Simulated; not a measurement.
Here is a crystal structure:

```cif
data_structure
_symmetry_space_group_name_H-M 'C 2 2 21'
_symmetry_Int_Tables_number 20
_cell_length_a 5.0798
_cell_length_b 8.8879
_cell_length_c 8.4299
_cell_angle_alpha 90.000
_cell_angle_beta 90.000
_cell_angle_gamma 90.000
_cell_volume 380.60
loop_
_atom_site_label
_atom_site_type_symbol
_atom_site_symmetry_multiplicity
_atom_site_Wyckoff_symbol
_atom_site_fract_x
_atom_site_fract_y
_atom_site_fract_z
_atom_site_occupancy
Si1 Si 8 c 0.05605 0.33485 0.56267 1
O1 O 8 c 0.79682 0.27935 0.46910 1
O2 O 4 a 0.63642 0.00000 0.50000 1
O3 O 4 b 0.50000 0.15967 0.25000 1
```

> Summarise the structure in words.

The stoichiometry is SiO₂. It is base-centred orthorhombic, space group C222_1 (No. 20). The cell has 24 atoms, namely 8 Si, 16 O. Si is linked to four O in a tetrahedral arrangement at 1.61 Å. The coordination shell of O holds two Si at 1.61 Å. The bonds build a three-dimensional framework.

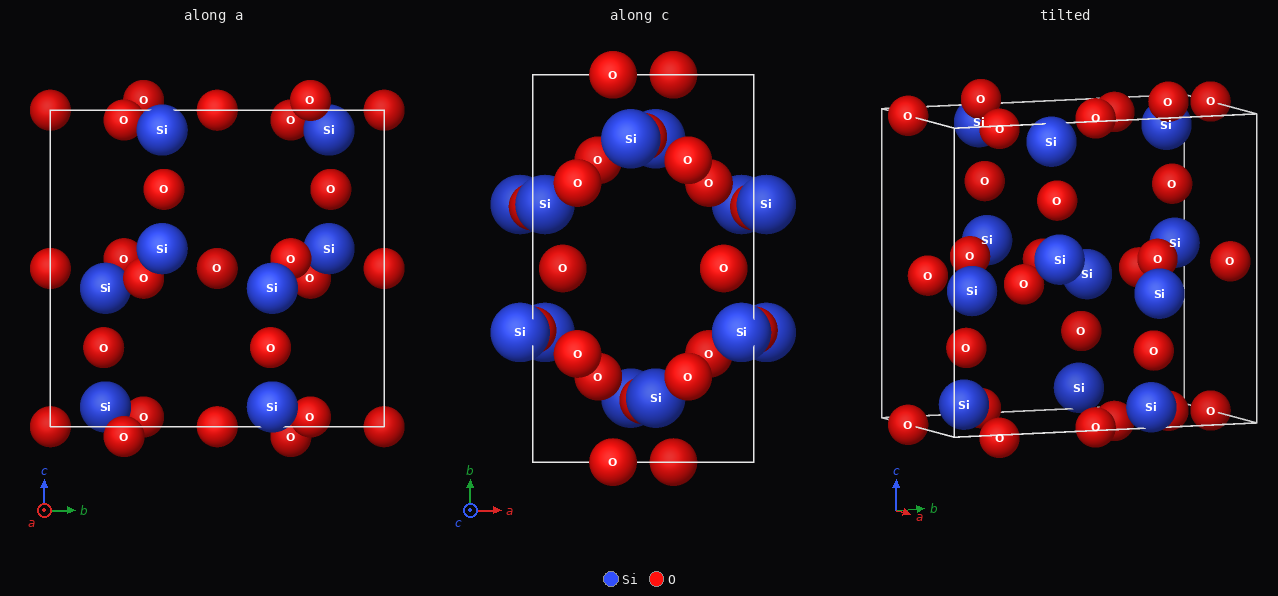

View along the a axis, along the c axis and slightly off an axis, drawn as a spheres-only model. Thin lines show the conventional unit cell, with boundary atoms drawn in all their periodic places.

The cell started as a structure listed in the Materials Project. Earlier steps of the study, as a rule a relaxation of our own, may have changed the cell and positions, so they can lie some per cent off the listed ones. An electronic-structure calculation with the program was run on it.

The run behind this (12 atoms in its input, 3 SCF iterations) took 1.7 min (wall time) on 2 threads of Intel Xeon Platinum 8488C (Sapphire Rapids), with a peak memory of 1.1 GiB. Launch command: `dft run input.yaml --threads 2 --pin off --max-ram 5120MiB --backend cpu --events-out ev --progress --plain --runs-dir out`. The host was shared, and the program was a development build.
